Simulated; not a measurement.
# Calculations on HfS2 and related structures

**1. Relaxation**

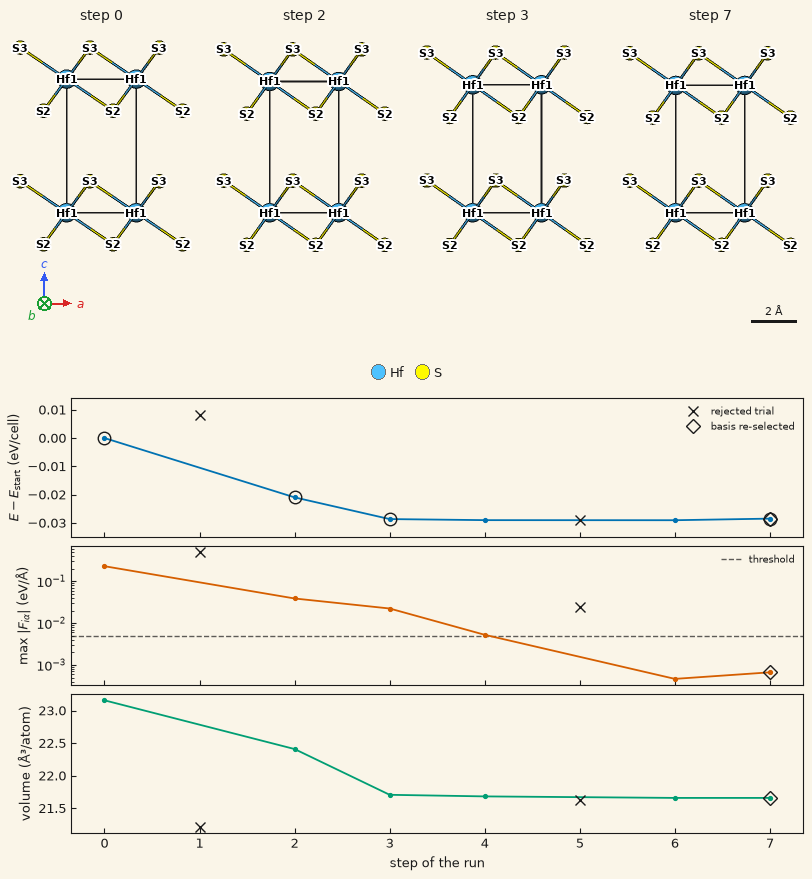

Frames of a relaxation of crystalline HfS₂ (set up in P-3m1), marked on the history of the run. A ball-and-stick model of the cell of the calculation, seen along the b axis.

The calculation used an electronic-structure code, DFT PBE+D3(BJ), scalar-relativistic, plane waves, PAW. Set-up: plane-wave cutoff 420 eV; k-point mesh 12 × 12 × 6; occupations gaussian; smearing width 0.02 eV; no spin polarisation; cell and atoms relaxed; force threshold 0.005 eV/Å; at most 80 steps.

> What happens along the run?

After 4 accepted moves (7 points after the start) the energy has fallen by 28.5 meV per cell of the calculation. The largest force component goes from 0.23 to 0.00067 eV/Å. The pressure goes from −0.52 to −0.01 GPa. The line search rejected the trial steps at points 1, 5 of the run, counted from 0. The SCF was repeated once at an unchanged geometry on a basis and grid sized afresh for the cell, which shifted the energy by 0.6 meV per cell of the calculation at most. The largest moves relative to the cell, 0.094 Å, are those of S2 and S3. S2 goes along −c. Hf stays in place. The drawn cell changes as follows: a = b 3.640 → 3.606 Å (−0.9 %), c 6.056 → 5.770 Å (−4.7 %); the volume changes by −6.5 %. The space group stays P-3m1 (No. 164). Energy changes below include the shifts from bases selected anew. From step 0 to 2: S atoms move most (0.05 Å), volume −3.2 %, energy −21.0 meV per cell of the calculation. From step 2 to 3: S atoms move most (0.04 Å), volume −3.1 %, energy −7.7 meV per cell of the calculation. From step 3 to 7: volume −0.2 %, energy +0.2 meV per cell of the calculation.

**2. Relaxation**

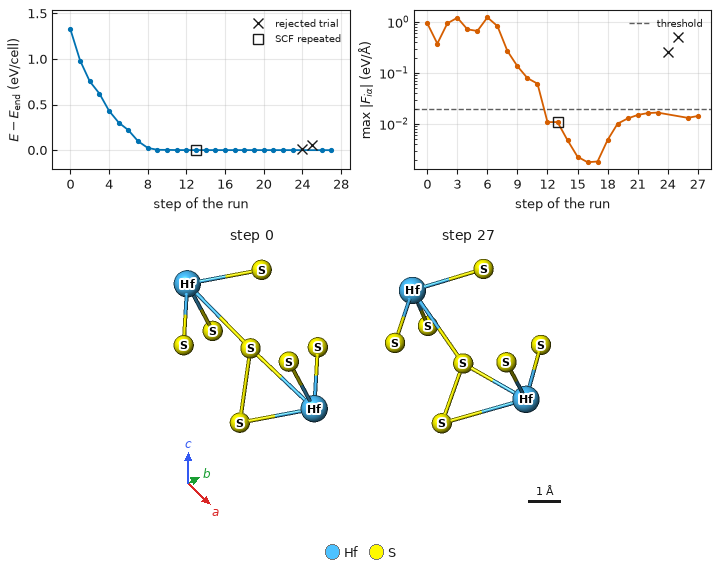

First and last geometry of a relaxation of a defect cell of composition Hf$_{4}$S$_{9}$, with the history of the run. The picture is a ball-and-stick view of the atoms within 4.2 Å of the atom that moves most (axes of the larger cell on standard axes (2 times the calculation's cell)), seen slightly off an axis.

Case: S interstitial, charge +0, atoms relaxed.

These are results of DFT PBE+D3(BJ), scalar-relativistic, plane waves, PAW, not measurements.

Input file:
```yaml
crystal:
  lattice:
    - [3.6058628313, 0.0, -5.7703876582]
    - [3.6058628313, 0.0, 5.7703876582]
    - [-3.6058628313, -6.245537629, 0.0]
  atoms:
    - { symbol: Hf, position: [0.5, 0.5, 0.0] }
    - { symbol: Hf, position: [1.0, 0.0, 0.0] }
    - { symbol: Hf, position: [0.5, 0.5, 0.5] }
    - { symbol: Hf, position: [1.0, 0.0, 0.5] }
    - { symbol: S, position: [0.7928636758, 0.5404696575, 0.3333333333] }
    - { symbol: S, position: [0.2928636758, 0.0404696575, 0.3333333333] }
    - { symbol: S, position: [0.7928636758, 0.5404696575, 0.8333333333] }
    - { symbol: S, position: [0.2928636758, 0.0404696575, 0.8333333333] }
    - { symbol: S, position: [0.7071363242, 0.9595303425, 0.1666666667] }
    - { symbol: S, position: [0.2071363242, 0.4595303425, 0.1666666667] }
    - { symbol: S, position: [0.7071363242, 0.9595303425, 0.6666666667] }
    - { symbol: S, position: [0.2071363242, 0.4595303425, 0.6666666667] }
    - { symbol: S, position: [0.7513628408, 0.2445003536, -0.0100580596] }
basis:
  ecutwfc: 420
  xc_grid: 2
kpoints:
  mp_grid: { grid: [3, 3, 3], shift: [0.0, 0.0, 0.0] }
hamiltonian:
  xc: pbe
  dispersion: d3bj
scf:
  occupations: { method: gaussian, width: 0.02 }
output:
  forces: true
  stress: false
  eigenvalues: true
  write_density: true
  write_potential: true
  elf: true
  volumetric_format: npy
relax:
  adjacent_minimum: "off"
  f_tol: 0.02
  max_steps: 60
```

Command:
```bash
dft run input.yaml --threads 4 --pin off --max-ram 10240MiB --backend cpu --events-out ev --progress --plain --runs-dir out
```

Read the history and describe the run.

It converged. The largest move is that of S13, 0.53 Å roughly along [−1 0 −3]. Largest moves by element: S 0.53 Å, Hf 0.37 Å. The lattice vectors keep their values. Near-neighbour distances that change, for instance: S5–S13 2.599 → 3.198 Å, Hf2–S13 2.846 → 2.382 Å, S9–S13 2.545 → 2.989 Å, S11–S13 2.451 → 2.064 Å. Bond angles that change, for instance: Hf1–S13–Hf2 177.4° → 152.3°, Hf2–S13–S11 56.7° → 81.7°. After 24 accepted moves (27 points after the start) the energy has fallen by 1.324 eV per cell of the calculation. Largest force component: 0.94 eV/Å at the start, 0.014 eV/Å at the end. The line search rejected the trial steps at points 24, 25 of the run, counted from 0. 1 step only repeated the SCF at the same geometry. The forces were under the threshold at step 12 (counted from 0), but the run went on from there. The run took 2.4 min on 4 threads of Intel(R) Xeon(R) 6975P-C (Granite Rapids), with other jobs on the host, peak memory 1 GiB.

Limits of the set-up: the periodic images lie only 6.8 Å apart, so the values are limited by the cell's size.

**3. Path**

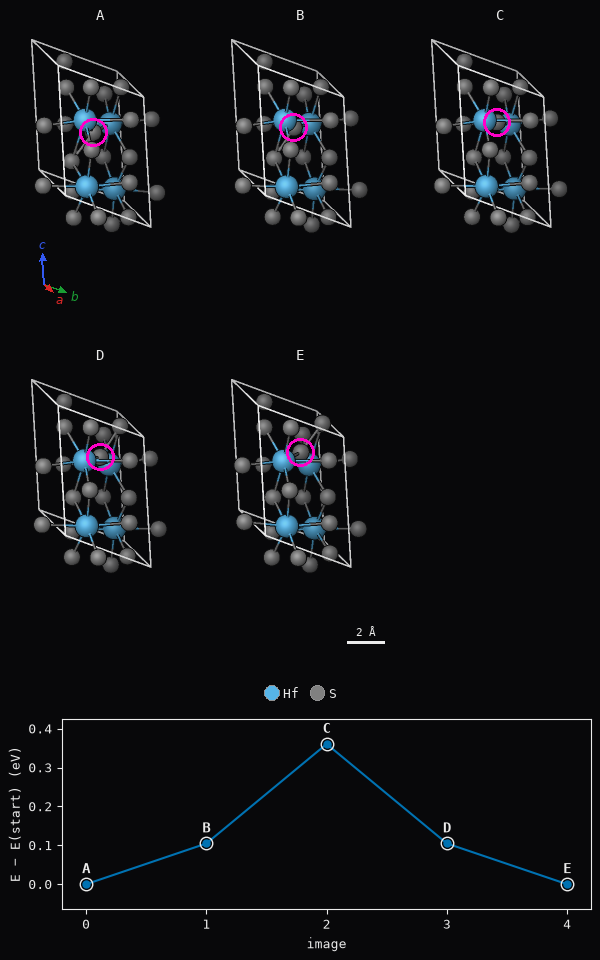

A nudged-elastic-band calculation for a defect cell of composition Hf4S9 (13 atoms in the cell). Images are numbered from 0 (start) to 4 (end). Frames A to E are images 0, 1, 2, 3, 4. A ball-and-stick model of the reduced simulation cell (origin moved), seen slightly off an axis. The moving atom is ringed, with any periodic copies. Lengths and directions refer to the drawn axes. Bonds to atoms that aren't drawn are left out.

Theory: DFT PBE+D3(BJ), scalar-relativistic, plane waves, PAW.

Input file:
```yaml
crystal:
  lattice:
    - [3.6058628313, 0.0, -5.7703876582]
    - [3.6058628313, 0.0, 5.7703876582]
    - [-3.6058628313, -6.245537629, 0.0]
  atoms:
    - { symbol: Hf, position: [0.5357507364, 0.4733326077, 0.0019039474] }
    - { symbol: Hf, position: [0.9834148429, 0.0377388848, 0.0121853282] }
    - { symbol: Hf, position: [0.4941599034, 0.4910584899, 0.4980960526] }
    - { symbol: Hf, position: [1.0058400966, 0.0080326325, 0.4979695813] }
    - { symbol: S, position: [0.8141891021, 0.5413246554, 0.3527683888] }
    - { symbol: S, position: [0.2794863398, 0.042906674, 0.3235650827] }
    - { symbol: S, position: [0.8200576798, 0.5958979772, 0.8295471812] }
    - { symbol: S, position: [0.2463894696, 0.0179044299, 0.8297305835] }
    - { symbol: S, position: [0.6855604919, 0.9248188799, 0.17476068] }
    - { symbol: S, position: [0.2647302763, 0.5028005053, 0.1823540677] }
    - { symbol: S, position: [0.6442847147, 0.9516702403, 0.6076221775] }
    - { symbol: S, position: [0.2205907674, 0.4586753446, 0.6804132563] }
    - { symbol: S, position: [0.7465533438, 0.1978916512, -0.0910603229] }
basis:
  ecutwfc: 420
  xc_grid: 2
kpoints:
  mp_grid: { grid: [3, 3, 3], shift: [0.0, 0.0, 0.0] }
hamiltonian:
  xc: pbe
  dispersion: d3bj
scf:
  occupations: { method: gaussian, width: 0.02 }
output:
  forces: true
neb:
  images: 3
  f_tol: 0.05
  max_iterations: 70
  order_check: false
  final_atoms:
    - { symbol: Hf, position: [0.5165851571, 0.4622611152, -0.0121853282] }
    - { symbol: Hf, position: [0.9642492636, 0.0266673923, -0.0019039474] }
    - { symbol: Hf, position: [0.4941599034, 0.4919673675, 0.5020304187] }
    - { symbol: Hf, position: [1.0058400966, 0.0089415101, 0.5019039474] }
    - { symbol: S, position: [0.8557152853, 0.5483297597, 0.3923778225] }
    - { symbol: S, position: [0.2794092326, 0.0413246554, 0.3195867437] }
    - { symbol: S, position: [0.8144395081, 0.5751811201, 0.82523932] }
    - { symbol: S, position: [0.2352697237, -0.0028005053, 0.8176459323] }
    - { symbol: S, position: [0.6799423202, 0.9041020228, 0.1704528188] }
    - { symbol: S, position: [0.2536105304, 0.4820955701, 0.1702694165] }
    - { symbol: S, position: [0.6858108979, 0.9586753446, 0.6472316112] }
    - { symbol: S, position: [0.2205136602, 0.457093326, 0.6764349173] }
    - { symbol: S, position: [0.7534466562, 0.3021083488, 0.0910603229] }
```

Launched with:
```bash
dft run input.yaml --threads 4 --pin off --max-ram 10240MiB --backend cpu --events-out ev --progress --plain --runs-dir out
```

> Describe the mechanism and the energy profile.

The two ends have the same energy, and the highest point, image 2, lies 0.36 eV above the start. An S atom travels furthest, 1.29 Å from end to end, along [0 1 2], on a straight line. At the highest image its nearest neighbour (Hf) is 2.49 Å away, against 2.06 Å at the start, and the surrounding atoms stand up to 0.13 Å off the mean of their end positions. Breaking: S–S (2.06 → 3.20 Å). Forming: S–S (3.20 → 2.06 Å). The band converged in 7 iterations. The largest component of the band force went from 1.1 to 0.032 eV/Å. The climbing image converged on the top of the path. Its curvatures weren't checked.

Limits of the set-up: the periodic images lie only 6.8 Å apart, so the values are limited by the cell's size.
